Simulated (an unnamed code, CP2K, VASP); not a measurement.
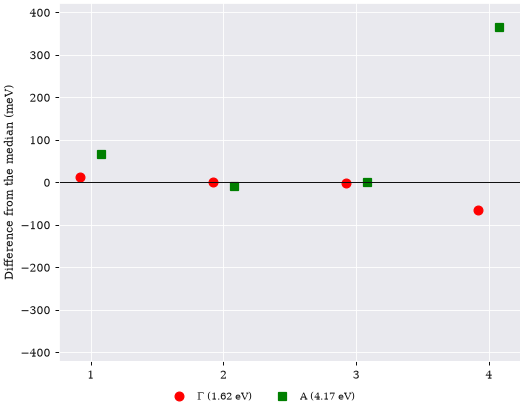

Lowest conduction level at each named k point, counted from the valence-band top at A, for La2O3, space group P1, 5 atoms in the cell, atoms moved at random, drawn with an rms of 0.05 Å; a = 6.37 Å, b = 6.37 Å, c = 3.29 Å, α = 90.00°, β = 90.00°, γ = 120.00°. Four runs by three programs used PBE (no spin polarisation, no spin-orbit coupling) on the same cell and 5×5×8 k mesh. The plot shows each result less the median of the plane-wave and all-electron runs, which the legend gives. In reduced coordinates of the cell that was run, A is (0, 0, 0.5).

**The programs are the unnamed code, unnamed-code LAPW, CP2K and VASP. Which number lies farthest out, and which program is it likely to be?**

Number 4, off by +366 meV at A; it is CP2K (local basis). The numbers: 1 VASP; 2 the unnamed code; 3 unnamed-code LAPW; 4 CP2K.

The plane-wave and all-electron programs (unnamed code, VASP and unnamed-code LAPW) agree within 76 meV at these points. CP2K departs by up to +366 meV (at A).

| program | kind | valence electrons | Γ (eV) | A (eV) |
| --- | --- | --- | --- | --- |
| VASP | plane waves | 40 | 1.632 | 4.235 |
| unnamed code | plane waves | 40 | 1.619 | 4.159 |
| unnamed-code LAPW | all-electron | – | 1.617 | 4.168 |
| CP2K | local basis | 40 | 1.553 | 4.534 |

Settings. VASP PAW PBE potentials, release 64 (La, O), 520 eV cutoff, Fermi-Dirac smearing of 0.05 eV (VASP 6.6.1). Unnamed-code PAW, 420 eV cutoff, Fermi-Dirac smearing of 0.05 eV (unnamed code). all-electron LAPW, Fermi-Dirac smearing of 0.05 eV (unnamed code). GTH_POTENTIALS La GTH-PBE-q11; POTENTIAL_UZH O GTH-PBE-q6; TZVP-MOLOPT-SR-GTH, TZVP-MOLOPT-PBE-GTH basis, Fermi-Dirac smearing of 0.05 eV (CP2K).

Spin-orbit coupling is left out, which matters for La. Semilocal functionals put the empty 4f levels of La too low. LDA, GGA and most meta-GGA functionals understate gaps. The cell comes from a database of computed structures, and whether it is the stable form of this composition wasn't checked. CP2K: the basis of atomic orbitals isn't converged, which shifts gaps and empty levels.

Wall-clock times with 5 atoms in the input: PBE single point in the unnamed code (2 runs), 35 s to 2 min each on 2 to 4 threads. The hosts were shared, so the times are rough. The unnamed code was a development build.
